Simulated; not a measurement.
Consider Al23CuAs24 (cell with a defect).

Input

```
crystal:
  lattice:
    - [4.0416538597, 7.0003498317, 6.6411715163]
    - [-8.0833077195, 0.0, 6.6411715163]
    - [4.0416538597, -7.0003498317, 6.6411715163]
  atoms:
    - { symbol: Cu, position: [0.1668983735, 0.5002317068, 0.3335650401], spin: 2.0 }
    - { symbol: Al, position: [0.5002317068, 0.8335650401, 0.6668983735] }
    - { symbol: Al, position: [0.3335650401, 0.6668983735, 0.0002317068] }
    - { symbol: Al, position: [0.3335650401, 0.1668983735, 0.5002317068] }
    - { symbol: Al, position: [0.1668983735, 0.0002317068, 0.8335650401] }
    - { symbol: Al, position: [0.5002317068, 0.3335650401, 0.1668983735] }
    - { symbol: Al, position: [0.8335650401, 0.6668983735, 0.5002317068] }
    - { symbol: Al, position: [0.6668983735, 0.5002317068, 0.8335650401] }
    - { symbol: Al, position: [0.0002317068, 0.8335650401, 0.1668983735] }
    - { symbol: Al, position: [0.6668983735, 0.0002317068, 0.3335650401] }
    - { symbol: Al, position: [0.0002317068, 0.3335650401, 0.6668983735] }
    - { symbol: Al, position: [0.8335650401, 0.1668983735, 0.0002317068] }
    - { symbol: Al, position: [0.3335650401, 0.5002317068, 0.6668983735] }
    - { symbol: Al, position: [0.6668983735, 0.8335650401, 0.0002317068] }
    - { symbol: Al, position: [0.5002317068, 0.6668983735, 0.3335650401] }
    - { symbol: Al, position: [0.5002317068, 0.1668983735, 0.8335650401] }
    - { symbol: Al, position: [0.3335650401, 0.0002317068, 0.1668983735] }
    - { symbol: Al, position: [0.6668983735, 0.3335650401, 0.5002317068] }
    - { symbol: Al, position: [0.0002317068, 0.6668983735, 0.8335650401] }
    - { symbol: Al, position: [0.8335650401, 0.5002317068, 0.1668983735] }
    - { symbol: Al, position: [0.1668983735, 0.8335650401, 0.5002317068] }
    - { symbol: Al, position: [0.8335650401, 0.0002317068, 0.6668983735] }
    - { symbol: Al, position: [0.1668983735, 0.3335650401, 0.0002317068] }
    - { symbol: Al, position: [0.0002317068, 0.1668983735, 0.3335650401] }
    - { symbol: As, position: [0.2917682932, 0.6251016265, 0.4584349599] }
    - { symbol: As, position: [0.6251016265, 0.9584349599, 0.7917682932] }
    - { symbol: As, position: [0.4584349599, 0.7917682932, 0.1251016265] }
    - { symbol: As, position: [0.4584349599, 0.2917682932, 0.6251016265] }
    - { symbol: As, position: [0.2917682932, 0.1251016265, 0.9584349599] }
    - { symbol: As, position: [0.6251016265, 0.4584349599, 0.2917682932] }
    - { symbol: As, position: [0.9584349599, 0.7917682932, 0.6251016265] }
    - { symbol: As, position: [0.7917682932, 0.6251016265, 0.9584349599] }
    - { symbol: As, position: [0.1251016265, 0.9584349599, 0.2917682932] }
    - { symbol: As, position: [0.7917682932, 0.1251016265, 0.4584349599] }
    - { symbol: As, position: [0.1251016265, 0.4584349599, 0.7917682932] }
    - { symbol: As, position: [0.9584349599, 0.2917682932, 0.1251016265] }
    - { symbol: As, position: [0.4584349599, 0.6251016265, 0.7917682932] }
    - { symbol: As, position: [0.7917682932, 0.9584349599, 0.1251016265] }
    - { symbol: As, position: [0.6251016265, 0.7917682932, 0.4584349599] }
    - { symbol: As, position: [0.6251016265, 0.2917682932, 0.9584349599] }
    - { symbol: As, position: [0.4584349599, 0.1251016265, 0.2917682932] }
    - { symbol: As, position: [0.7917682932, 0.4584349599, 0.6251016265] }
    - { symbol: As, position: [0.1251016265, 0.7917682932, 0.9584349599] }
    - { symbol: As, position: [0.9584349599, 0.6251016265, 0.2917682932] }
    - { symbol: As, position: [0.2917682932, 0.9584349599, 0.6251016265] }
    - { symbol: As, position: [0.9584349599, 0.1251016265, 0.7917682932] }
    - { symbol: As, position: [0.2917682932, 0.4584349599, 0.1251016265] }
    - { symbol: As, position: [0.1251016265, 0.2917682932, 0.4584349599] }
  host:
    lattice:
      - [4.0416538597, 0.0, 0.0]
      - [-2.0208269299, 3.5001749158, 0.0]
      - [0.0, 0.0, 6.6411715163]
    atoms:
      - { symbol: Al, position: [0.3333333333, 0.6666666667, 0.0006951204] }
      - { symbol: Al, position: [0.6666666667, 0.3333333333, 0.5006951204] }
      - { symbol: As, position: [0.3333333333, 0.6666666667, 0.3753048796] }
      - { symbol: As, position: [0.6666666667, 0.3333333333, 0.8753048796] }
basis:
  ecutwfc: 420
  xc_grid: 2
kpoints:
  mp_grid: { grid: [2, 2, 2], shift: [0.5, 0.5, 0.5] }
hamiltonian:
  xc: pbe
scf:
  occupations: { method: gaussian, width: 0.01 }
output:
  forces: true
  stress: false
  eigenvalues: true
  populations: true
  charged_corrections:
    defect_position: [0.16689837, 0.50023171, 0.33356504]
    epsilon: [[11.246, 0.0, 0.0], [0.0, 11.246, 0.0], [0.0, 0.0, 12.0316]]
  write_density: true
  write_potential: true
  elf: true
  volumetric_format: npy
magnetization:
  spin_polarized: true
relax:
  adjacent_minimum: "off"
  f_tol: 0.025
  max_steps: 45
```

Run with:

```sh
dft run input.yaml --threads 4 --pin off --max-ram 10240MiB --backend cpu --events-out ev --progress --plain --runs-dir out
```

The fields are those of the run's last geometry, not of the input's.

Spin-polarised.

Level of theory: DFT PBE, scalar-relativistic, plane waves, PAW.

> What can the converged valence pseudo-density and electron localisation function tell about the bonding?

Al–As (2.48 Å): ρ at the midpoint is about 0.46 e/Å³; the ELF peaks at about 0.90 between the atoms.

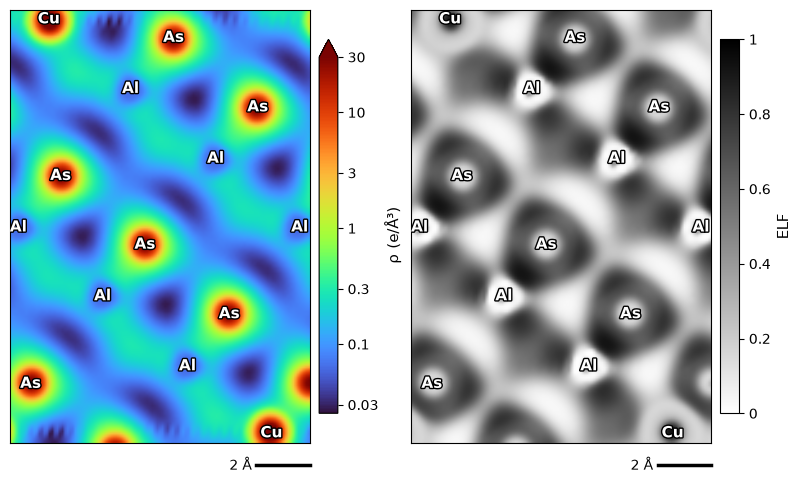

Computed valence pseudo-density and electron localisation function on the (101̄) plane of the calculation cell, in this order. 
